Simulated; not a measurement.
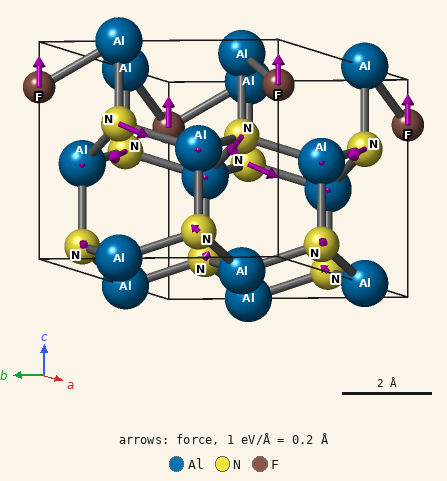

Starting geometry of a defect cell of composition Al$_{6}$N$_{6}$F with the computed forces as purple arrows. The picture is a ball-and-stick view of the cell of the calculation, reduced to other axes, seen from a free direction. Lengths and directions refer to the drawn axes.

Case: F interstitial, charge +0, atoms relaxed at the host's cell.

Theory: DFT PBE, scalar-relativistic, plane waves, PAW.

Input file:
```yaml
crystal:
  lattice:
    - [0.0, 0.0, -5.0180433216]
    - [0.0, -5.4216800222, 0.0]
    - [-4.6953126304, 2.7108400111, 0.0]
  atoms:
    - { symbol: Al, position: [0.5007657742, 0.3333333333, 0.0], spin: 0.1 }
    - { symbol: Al, position: [0.5007657742, 0.0, 0.3333333333], spin: 0.1 }
    - { symbol: Al, position: [0.5007657742, 0.6666666667, 0.6666666667], spin: 0.1 }
    - { symbol: Al, position: [0.0007657742, 0.3333333333, 0.3333333333], spin: 0.1 }
    - { symbol: Al, position: [0.0007657742, 0.0, 0.6666666667], spin: 0.1 }
    - { symbol: Al, position: [0.0007657742, 0.6666666667, 1.0], spin: 0.1 }
    - { symbol: "N", position: [0.1192342258, 0.3333333333, 0.0] }
    - { symbol: "N", position: [0.1192342258, 0.0, 0.3333333333] }
    - { symbol: "N", position: [0.1192342258, 0.6666666667, 0.6666666667] }
    - { symbol: "N", position: [0.6192342258, 0.3333333333, 0.3333333333], spin: 0.1 }
    - { symbol: "N", position: [0.6192342258, 0.0, 0.6666666667], spin: 0.1 }
    - { symbol: "N", position: [0.6192342258, 0.6666666667, 1.0], spin: 0.1 }
    - { symbol: F, position: [0.7916666667, 0.0, 0.0], spin: 0.1 }
  host:
    lattice:
      - [3.1302084203, 0.0, 0.0]
      - [-1.5651042101, 2.7108400111, 0.0]
      - [0.0, 0.0, 5.0180433216]
    atoms:
      - { symbol: Al, position: [0.6666666667, 0.3333333333, 0.4992342258] }
      - { symbol: Al, position: [0.3333333333, 0.6666666667, 0.9992342258] }
      - { symbol: "N", position: [0.6666666667, 0.3333333333, 0.8807657742] }
      - { symbol: "N", position: [0.3333333333, 0.6666666667, 0.3807657742] }
basis:
  ecutwfc: 420
  xc_grid: 2
kpoints:
  mp_grid: { grid: [2, 2, 2], shift: [0.0, 0.0, 0.0] }
hamiltonian:
  xc: pbe
scf:
  occupations: { method: gaussian, width: 0.01 }
output:
  forces: true
  stress: false
  eigenvalues: true
  populations: true
  charged_corrections:
    defect_position: [0.79166667, 0.0, 0.0]
    epsilon: [[8.2944, 0.0, 0.0], [0.0, 8.2944, 0.0], [0.0, 0.0, 9.8365]]
  write_density: true
  write_potential: true
  elf: true
  volumetric_format: npy
magnetization:
  spin_polarized: true
relax:
  adjacent_minimum: "off"
  f_tol: 0.025
  max_steps: 45
```

Launched with:
```bash
dft run input.yaml --threads 4 --pin off --max-ram 8192MiB --backend cpu --events-out ev --progress --plain --runs-dir out
```

Is this structure relaxed? If not, where do the atoms go?

It isn't relaxed: the largest force vector, on N atoms, is 3.79 eV/Å. The final displacements follow the starting forces only in part (cosine between the two patterns 0.73). After 5 geometry steps the energy has fallen by 1.597 eV per cell of the calculation. Largest force component: 3.6 eV/Å at the start, 0.022 eV/Å at the end. The atom that moves furthest is F13 (0.40 Å along +c). By element the largest moves are F 0.40 Å, N 0.11 Å, Al 0.05 Å. The lattice vectors keep their values. Near-neighbour distances that change, for instance: Al4–F13 2.090 → 1.868 Å, Al4–N10 1.915 → 1.975 Å, Al1–N12 1.902 → 1.850 Å, Al1–N7 1.915 → 1.866 Å. Among the angles between lasting bonds that change: N11–Al5–F13 59.9° → 73.3°, Al4–F13–Al5 97.0° → 109.4°, N8–Al5–F13 168.1° → 179.6°. The run may lie on a higher electronic state than the lowest, so the end point isn't shown to be the ground-state structure.

Limits of the set-up: the k-point mesh may be coarse for a cell with partly filled bands; the periodic images lie only 5.0 Å apart, so the values are limited by the cell's size.

Cost: the PBE relaxation behind this (13 atoms in its input) took 9.5 s (wall time) on 4 threads of Intel Xeon Platinum 8488C (Sapphire Rapids), with a peak memory of 0.52 GiB. The machine was shared, and the program was a development build.
